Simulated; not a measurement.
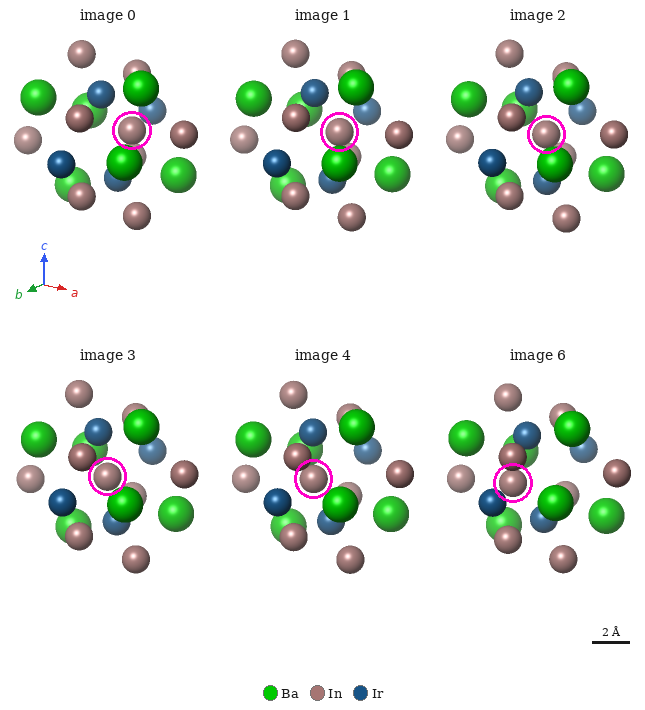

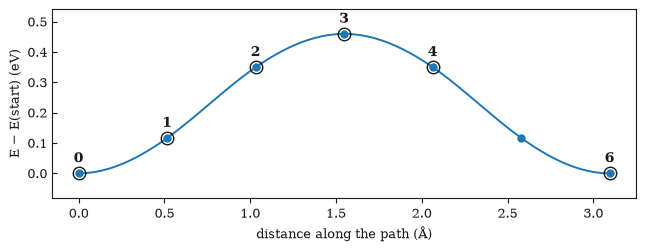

A search for the minimum-energy path of a defect cell of composition Ba4In7Ir4 with an In vacancy (15 atoms in the cell) by the nudged elastic band. Images are numbered from 0 (start) to 6 (end). Style: spheres-only. Shown: the atoms within 5.0 Å of the middle of the path, from a free direction. The moving atom is ringed, with any periodic copies.

The calculation used an electronic-structure code, DFT, PAW plane waves, PBE.

The input:
```yaml
crystal:
  lattice:
    - [8.824068, 0.0, 0.0]
    - [2.206017, -5.729275, 0.0]
    - [0.0, 0.0, -8.021881]
  atoms:
    - { symbol: Ba, position: [0.02687339, 0.89471438, 0.75033517] }
    - { symbol: Ba, position: [0.47311282, 0.11465011, 0.2499475] }
    - { symbol: In, position: [0.16875512, 0.32274041, 0.95039984] }
    - { symbol: In, position: [0.33424832, 0.6706511, 0.4465199] }
    - { symbol: In, position: [0.3354414, 0.67626706, 0.05166696] }
    - { symbol: In, position: [0.16615491, 0.33020046, 0.55739486] }
    - { symbol: Ir, position: [0.39079084, 0.43620137, 0.75148147] }
    - { symbol: Ir, position: [0.10759967, 0.55936556, 0.2497922] }
    - { symbol: Ba, position: [0.5301202, 0.8870049, 0.75044067] }
    - { symbol: Ba, position: [0.97532212, 0.10306067, 0.24733457] }
    - { symbol: In, position: [0.66651284, 0.32772137, 0.94542077] }
    - { symbol: In, position: [0.83657261, 0.66780665, 0.04917818] }
    - { symbol: In, position: [0.66589938, 0.33038232, 0.5517592] }
    - { symbol: Ir, position: [0.89256294, 0.43436644, 0.75021717] }
    - { symbol: Ir, position: [0.60729351, 0.55958808, 0.24514521] }
kpoints:
  mp_grid: { grid: [2, 3, 2] }
magnetization:
  spin_polarized: false
scf:
  occupations: { method: cold, width: 0.15 }
hamiltonian:
  pseudopotentials: { kind: paw }
  xc: pbe
basis:
  ecutwfc: 420
neb:
  images: 5
  relax_end_points: true
  climbing: true
  f_tol: 0.05
  max_iterations: 40
  order_check: false
  final_atoms:
    - { symbol: Ba, position: [0.02687339, 0.89471438, 0.75033517] }
    - { symbol: Ba, position: [0.47311282, 0.11465011, 0.2499475] }
    - { symbol: In, position: [0.16875512, 0.32274041, 0.95039984] }
    - { symbol: In, position: [0.33424832, 0.6706511, 0.4465199] }
    - { symbol: In, position: [0.3354414, 0.67626706, 0.05166696] }
    - { symbol: In, position: [-0.16698189, 0.66957578, 0.44796826] }
    - { symbol: Ir, position: [0.39079084, 0.43620137, 0.75148147] }
    - { symbol: Ir, position: [0.10759967, 0.55936556, 0.2497922] }
    - { symbol: Ba, position: [0.5301202, 0.8870049, 0.75044067] }
    - { symbol: Ba, position: [0.97532212, 0.10306067, 0.24733457] }
    - { symbol: In, position: [0.66651284, 0.32772137, 0.94542077] }
    - { symbol: In, position: [0.83657261, 0.66780665, 0.04917818] }
    - { symbol: In, position: [0.66589938, 0.33038232, 0.5517592] }
    - { symbol: Ir, position: [0.89256294, 0.43436644, 0.75021717] }
    - { symbol: Ir, position: [0.60729351, 0.55958808, 0.24514521] }
```

Command:
```bash
dft run input.yaml --threads 4 --pin off --max-ram 8192MiB --backend cpu --events-out ev --progress --plain --runs-dir out
```

Question: What happens along the path, and what is the barrier?

Answer: The two ends have the same energy, and the highest point, image 3, lies 0.46 eV above the start. It is a vacancy jump: a nearby atom moves into the empty site and leaves its own site empty. An In atom travels furthest, 2.81 Å from end to end, along [−3 3 −1], on a straight line. At the highest image its nearest neighbour (Ir) is 2.59 Å away, against 2.74 Å at the start, and the surrounding atoms stand up to 0.19 Å off the mean of their end positions. The band converged in 4 iterations. The largest component of the band force went from 2 to 0.024 eV/Å. The climbing image converged on the top of the path. Its curvatures weren't checked.

Limits of the set-up: the k-point mesh may be coarse for a cell with partly filled bands; the periodic images lie only 6.1 Å apart, so the values are limited by the cell's size.

The run behind this (15 atoms in its input) took 8.2 min of wall time on 4 threads of Arm Neoverse V1, with a peak memory of 2.8 GiB. The host was shared with other jobs. The program was a development build.
